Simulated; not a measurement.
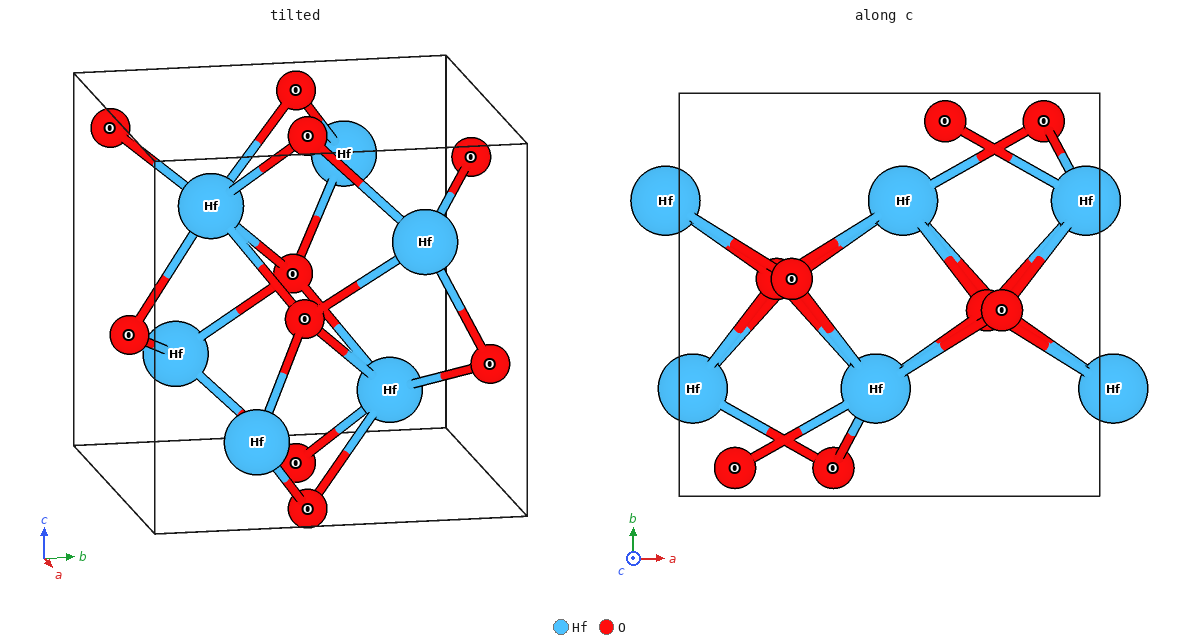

The figure gives a ball-and-stick picture of the atoms, viewed slightly off an axis and along the c axis. One conventional unit cell is framed, with atoms on its boundary repeated.

Chemical formula HfO2. The symmetry is that of Pca2_1 (No. 29), on a primitive orthorhombic lattice. The cell comprises 4 formula units: 4 Hf, 8 O. The coordination shell of Hf holds seven O. O takes two kinds of site: 4a with three Hf; 4a with four Hf in a distorted tetrahedral arrangement. Some metal-metal contacts may not be counted. The bonds build a three-dimensional framework.

It derives from a structure listed in the Materials Project. Earlier steps of the study may have refined or changed the cell and positions. It went into a calculation with the program.

At this level of theory the cell isn't at rest (compressed, at 6 GPa), so its distances can differ from those at equilibrium, the more so the softer the solid.

Time and hardware: the PBE band structure behind this (12 atoms in its input) needed 24 s of wall time on 4 threads of Intel Xeon 6975P-C (Granite Rapids), with a peak memory of 1.3 GiB. The host was shared with other jobs. The program was a development build.
